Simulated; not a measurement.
InSe: space group R3m (No. 160), a = 4.021 Å, b = 4.021 Å, c = 25.232 Å, α = 90.00°, β = 90.00°, γ = 120.00°. Origin: the geometry relaxed with the program, DFT, r2SCAN+rVV10, plane waves, PAW. Forms under 0.4 % of the area are left out. Forms are taken in the Laue class: a face and its opposite count as one form.

### Which faces does the BFDH rule predict for this crystal?

The forms computed, by share of the surface:

```
 form  faces  d (Å)  share of area (%)
{003}      2  8.411               52.3
{101}      6  3.450               32.1
{012}      6  3.357               15.6
```

The crystal is plate-like. Widths along a, b and c stand as 1.00 : 1.00 : 0.35.

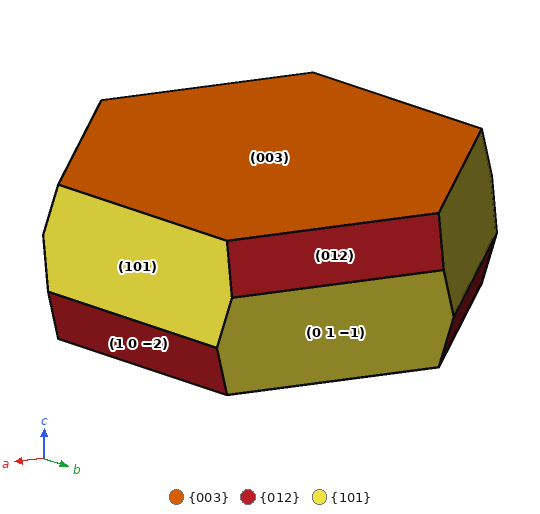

The computed shape, faces indexed. The rule is geometric and ignores bonding and growth conditions.

The r2SCAN+rVV10 relaxation behind this (4 atoms in its input) took 3.8 min of wall time on 2 threads (processor not recorded). The program was a development build.
